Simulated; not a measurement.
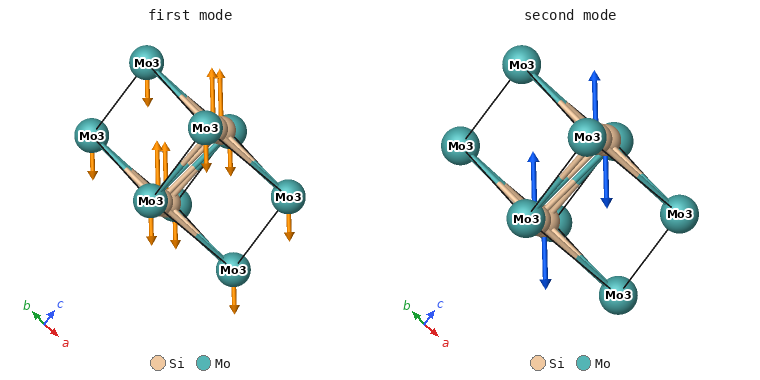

The system is Si2Mo (I4/mmm, No. 139; 3 atoms in the cell); the picture shows the reference structure; its two panels give the patterns of the first and the second mode as arrows. The energy is mapped over two normal modes frozen in (zone-centre modes of the 3-atom cell of this scan). First axis: amplitude of mode 4 (267 cm⁻¹), largest displacement. Second axis: amplitude of mode 7 (320 cm⁻¹), largest displacement. Nothing is relaxed (the cell and all other modes fixed). The grid has 7 × 7 points; 16 points were computed and 33 follow by symmetry. Points are written as (first, second). Energies are in meV per cell, from the lowest grid point. Level of theory: DFT PBE, scalar-relativistic, plane waves, PAW. Settings: cutoff 420 eV, k-mesh 18×18×18, gaussian smearing 0.15 eV, no spin polarisation.

Its coordinates:

```
CELL_PARAMETERS angstrom
-1.60849 1.60849 3.93661
1.60849 -1.60849 3.93661
1.60849 1.60849 -3.93661
ATOMIC_POSITIONS crystal
Si 0.33510 0.33510 0.00000
Si 0.66490 0.66490 0.00000
Mo 0.00000 0.00000 0.00000
```

Range: amplitude of mode 4 (267 cm⁻¹), largest displacement from −0.161 to 0.161 Å; amplitude of mode 7 (320 cm⁻¹), largest displacement from −0.119 to 0.119 Å.

**What landscape does the calculation give?**

The lowest grid point is at (0.000 Å, 0.000 Å). No other kind of well shows on this grid. The highest grid point, (−0.161 Å, −0.119 Å), lies 452 meV above the lowest.

```tsv
second ↓, first →	−0.161	−0.107	−0.054	0.000	0.054	0.107	0.161
0.119	452	284	184	150	184	284	452
0.079	370	201	100	67	100	201	370
0.040	320	151	50	17	50	151	320
0.000	304	135	34	0	34	135	304
−0.040	320	151	50	17	50	151	320
−0.079	370	201	100	67	100	201	370
−0.119	452	284	184	150	184	284	452
```

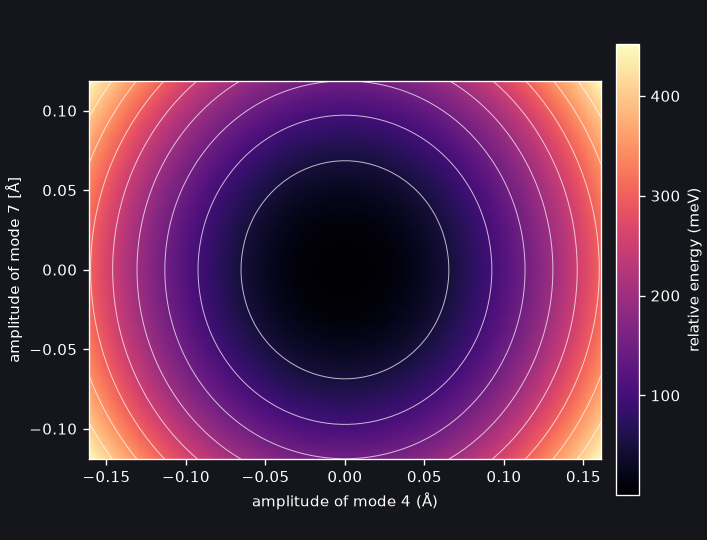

Drawn: a smooth colour map with a few white contour lines. Between grid points the surface is interpolated.

Each point was launched as `dft run input.yaml --threads 2 --pin off --max-ram 4096MiB --backend cpu --events-out ev --progress --plain --runs-dir out`. Time for the 16 points that were run: 8.8 min on 2 threads of Arm Neoverse V2, on a shared host.

PAW datasets: the set soft_1.
